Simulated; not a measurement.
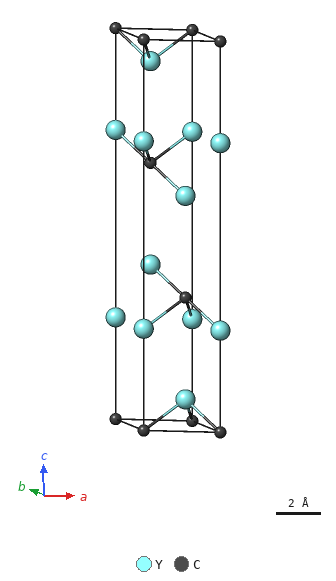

Phonons of crystalline Y2C, space group R-3m (No. 166), at the zone centre. A ball-and-stick model of the conventional cell (3 times the calculation's cell), seen slightly off an axis. Lengths and directions refer to the drawn axes.

Method: DFT PBEsol, scalar-relativistic, plane waves, PAW. Settings: plane-wave cutoff 420 eV; k-point mesh 12 × 12 × 12; occupations fermi dirac; smearing width 0.15 eV; no spin polarisation.

The frequencies depend somewhat on the k-mesh and the smearing.

List the optical modes.

The calculation's cell holds 3 atoms, so there are 6 optical modes, in 4 levels. The optical modes span E_g + A₁g + E_u + A₂u. No level is unstable.

```
level  symmetry  frequency (cm⁻¹)         activity
    1       E_g               137     Raman-active
    2       A₁g               225     Raman-active
    3       E_u               351  infrared-active
    4       A₂u               401  infrared-active
```

In this calculation the crystal has no gap, so free carriers would screen its infrared response.

The displacement patterns (one member of each degenerate set):

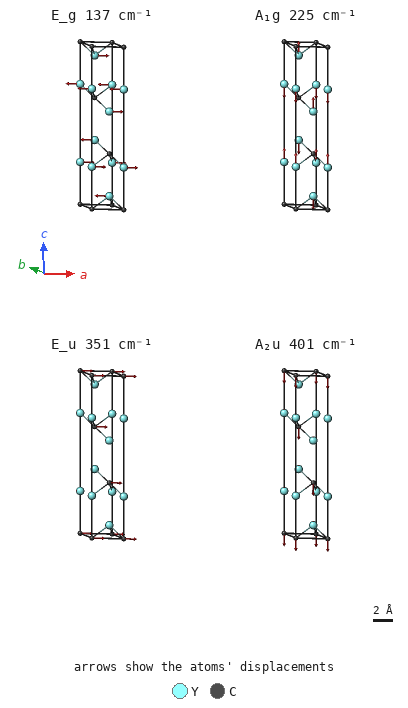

A run of the PBEsol phonon calculation behind this took 6 min of wall time on one thread of Arm Neoverse V2, with a peak memory of 1.9 GiB. Launch command: `dft run input.yaml --threads 1 --pin off --max-ram 3072MiB --backend cpu --events-out ev --progress --plain --runs-dir out`. The host was shared with other jobs. The program was a development build.
